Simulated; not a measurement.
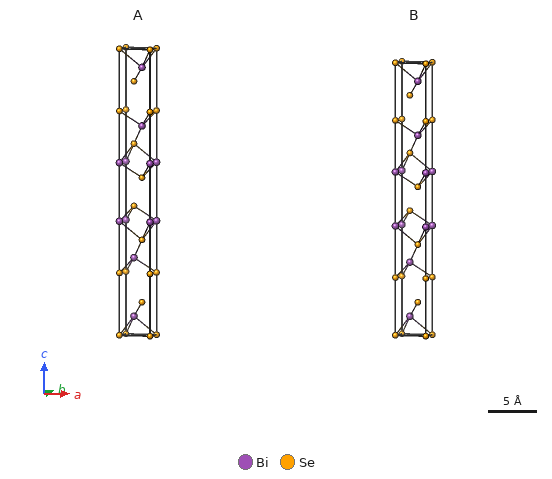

Two geometries of crystalline Bi₂Se₃ (set up in R-3m), drawn at one scale. One is the start of a relaxation, the other its converged end. Style: ball-and-stick. Shown: the conventional cell (3 times the calculation's cell), from a free direction. Lengths and directions refer to the drawn axes.

The calculation used an electronic-structure code, Kohn-Sham DFT of a periodic cell, r2SCAN, built-in PAW. Settings: plane-wave cutoff 500 eV; k-point mesh 8 × 8 × 8; occupations fermi-dirac; smearing width 0.05 eV; no spin polarisation; cell and atoms relaxed; force threshold 0.01 eV/Å; at most 40 steps.

### Which one is relaxed?

Structure A is the relaxed one. The run lets cell and atoms move. The energy falls by 9.8 meV per atom in 4 accepted moves (5 points after the start). Largest force component: 0.08 eV/Å at the start, 0.0038 eV/Å at the end. The pressure goes from 1.40 to 0.03 GPa. The SCF was repeated once at an unchanged geometry on a basis and grid sized afresh for the cell, which shifted the energy by 0.2 meV per atom at most. The largest moves relative to the cell, 0.17 Å, are those of Se atoms. Largest moves by element: Se 0.17 Å, Bi 0.09 Å. The volume changes by +6.2 %, with a = b 4.143 → 4.164 Å (+0.5 %), c 28.636 → 30.109 Å (+5.1 %). Among the contacts that change: Bi–Se 3.075 → 3.091 Å, Bi–Se 2.851 → 2.859 Å. The space group stays R-3m (No. 166). Cost: 2.5 min on 2 threads of Arm Neoverse V2 (shared host), peak memory 1 GiB.

Limits of the set-up: without a dispersion correction the spacing of layers or molecules that only dispersion holds together is unreliable.
